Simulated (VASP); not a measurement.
System: InAs, space group F-43m (No. 216).

Starting cell:
```yaml
crystal:
  lattice:
    - [0.00000, 3.04545, 3.04545]
    - [3.04545, 0.00000, 3.04545]
    - [3.04545, 3.04545, 0.00000]
  atoms:
    - { symbol: In, position: [0.00000, 0.00000, 0.00000] }
    - { symbol: As, position: [0.25000, 0.25000, 0.25000] }
```

Computed with VASP 6.6.1: plane-wave DFT, no spin polarisation; elastic constants in Voigt order on the axes of the given cell. Level: PBEsol.

- k mesh: 10×10×10
- occupations: Gaussian
- smearing width: 0.03 eV
- potentials: VASP PAW PBE potentials, recommended
- wave cutoff: 600 eV
- read at: relaxed atoms

The cell shown is the relaxed one, at which the result was read.

What does the calculation give for the Young's modulus as a surface whose radius and colour give its value in each direction?

Over all directions E runs from 46 to 86 GPa, a ratio of 1.87. E is 46 GPa along x, y and z alike, and 86 GPa along the body diagonal x + y + z. The Hill averages are K = 56 GPa and G = 26 GPa; K/G = 2.17.

Stiffness matrix C (GPa), Voigt order:
|  | xx | yy | zz | yz | xz | xy |
| --- | --- | --- | --- | --- | --- | --- |
| xx | 78.2 | 44.7 | 44.7 | 0.0 | 0.0 | 0.0 |
| yy | 44.7 | 78.2 | 44.7 | 0.0 | 0.0 | 0.0 |
| zz | 44.7 | 44.7 | 78.2 | 0.0 | 0.0 | 0.0 |
| yz | 0.0 | 0.0 | 0.0 | 34.4 | 0.0 | 0.0 |
| xz | 0.0 | 0.0 | 0.0 | 0.0 | 34.4 | 0.0 |
| xy | 0.0 | 0.0 | 0.0 | 0.0 | 0.0 | 34.4 |

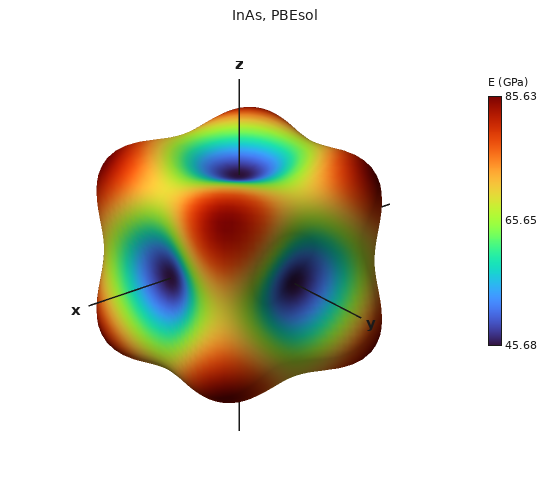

Cost: the PBEsol elastic-constant run behind this (2 atoms in its input) took 30 min of wall time on one MPI rank of Intel Xeon Platinum 8488C (Sapphire Rapids). The command was `mpirun -np 1 vasp_std > vasp.out`. The host was shared with other jobs.
